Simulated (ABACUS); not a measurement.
## A series of single points on HgF

System: HgF (I4/mmm, 4 atoms in the cell).
Method: Kohn-Sham DFT of a periodic cell, PBE, PseudoDojo NC SR 0.4.1 PBE standard, no spin polarisation (ABACUS 3.10.1).

The 5 runs differ only in the geometry, by an even scaling of the cell at fixed fractional positions. The structure derives from an entry of the Crystallography Open Database.

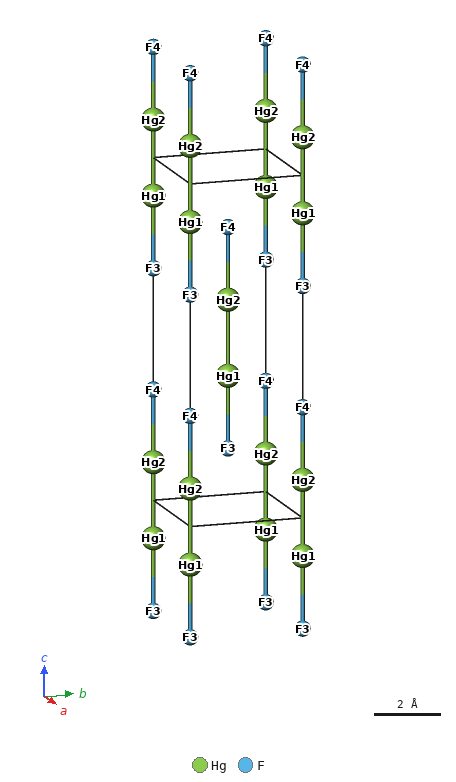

Figure 1. The structure of run 3 (ball-and-stick view of the cell 2 times as large as that of the calculation, set on its symmetry axes, seen slightly off an axis; atoms are numbered from 1 in the order of the input).

**Input of run 3**
```
INPUT_PARAMETERS
suffix              HgF
calculation         scf
basis_type          pw
pseudo_dir          ./
symmetry            1
dft_functional      pbe
ecutwfc             84
pseudo_rcut         10
nspin               1
nbands              33
ks_solver           dav
smearing_method     fd
smearing_sigma      0.00367493
scf_thr             1e-08
scf_nmax            100
mixing_type         broyden
mixing_beta         0.7
cal_force           1
cal_stress          1
kpar                4
```

**File STRU of run 3**
```
ATOMIC_SPECIES
Hg 200.5920 Hg.upf
F 18.9984 F.upf

LATTICE_CONSTANT
1.8897261246

LATTICE_VECTORS
-1.8177177507 1.8177177507 5.4134217167
1.8177177507 -1.8177177507 5.4134217167
1.8177177507 1.8177177507 -5.4134217167

ATOMIC_POSITIONS
Direct

Hg
0.0
2
0.8890000000 0.8890000000 0.0000000000 1 1 1
0.1110000000 0.1110000000 0.0000000000 1 1 1

F
0.0
2
0.6770000000 0.6770000000 0.0000000000 1 1 1
0.3230000000 0.3230000000 0.0000000000 1 1 1
```

**File KPT of run 3**
```
K_POINTS
0
Gamma
10 10 10 0 0 0
```

Command:
```bash
OMP_NUM_THREADS=1 mpirun -np 4 abacus > log
```

Run 4 differs from it as follows:
```diff
--1.8177177507 1.8177177507 5.4134217167
-1.8177177507 -1.8177177507 5.4134217167
-1.8177177507 1.8177177507 -5.4134217167
+-1.8300000000 1.8300000000 5.4500000000
+1.8300000000 -1.8300000000 5.4500000000
+1.8300000000 1.8300000000 -5.4500000000
```

**Results, with one run withheld**

| run | volume per atom (Å³) | free energy per atom, from the lowest run given (meV) | pressure (GPa) | gap on the mesh (eV) |
| --- | --- | --- | --- | --- |
| 1 | 17.156 | 50.55 | 9.38 | 1.48 |
| 2 | 17.521 | 31.61 | 7.27 | 1.44 |
| 3 | 17.886 | 17.19 | 5.39 | 1.40 |
| 4 | 18.252 | ? | ? | ? |
| 5 | 18.617 | 0.00 | 2.25 | 1.32 |

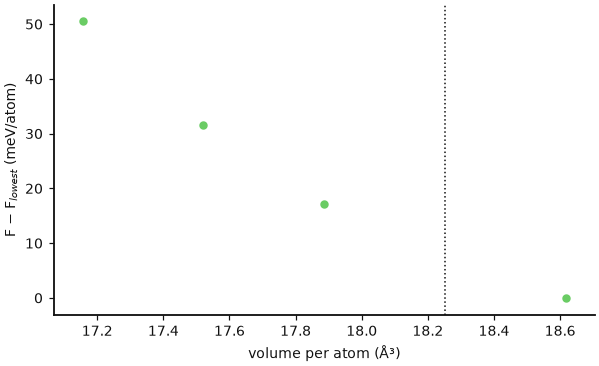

Figure 2. Free energy per atom of the runs given; the dotted line marks run 4.

Estimate the energy of run 4 from the others.

A quadratic polynomial in V^(−2/3) (the Birch–Murnaghan form), fitted to the 4 runs given, misses them by at most 0.02 meV per atom. With x = V^(−2/3) − 0.14679 Å⁻², it reads F = 20.903 + 6744.3 x + 4.572e+05 x² (meV per atom). At run 4 it gives 6.74 meV per atom, and the run itself gives 6.81. The slope of the fit gives a pressure −dF/dV of 3.74 GPa there, and the run prints 3.73 GPa. The fit has no minimum inside this range. The gap on the mesh goes, without turning, from 1.48 eV in run 1 to 1.32 eV in run 5; run 4 has 1.36 eV. These are gaps of this functional on this mesh, which can miss the band edges; they aren't the measured gap.

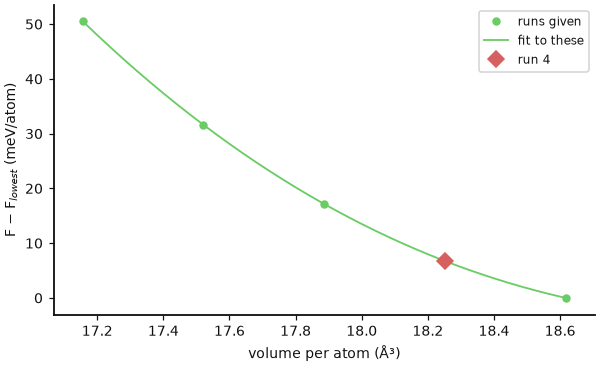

Figure 3. The fit and the withheld run.

**Some lines of the output (run 4)**
```
[...]
 E_Fermi        0.6446862068         8.7714058346
 E_Fermi        0.7003103013         9.5282104661
 E_Fermi        0.6372373750         8.6700592786
 E_Fermi        0.6438743947         8.7603605647
 E_Fermi        0.6418699161         8.7330882332
 E_Fermi        0.6414188934         8.7269517556
 E_Fermi        0.6415449005         8.7286661690
 E_Fermi        0.6415894970         8.7292729363
 E_KS(sigma->0) -765.0924261721      -10409.6164925850
 E_Fermi        0.6415833004         8.7291886271
 final etot is -10409.616493 eV
 EFERMI = 8.7291886271 eV
 TOTAL-PRESSURE: 37.282156 KBAR
 !FINAL_ETOT_IS -10409.6164926109904627 eV
```

Notes: Spin–orbit coupling is left out, which matters for Hg.

Time and hardware: 5 timed runs behind this (PBE equation of state; inputs of 4 atoms) took 4.7 to 5.6 min of wall time each (median 5.4 min), on 4 MPI ranks of Intel Xeon Platinum 8259CL (Skylake/Cascade Lake). The hosts were shared, so the times are rough.
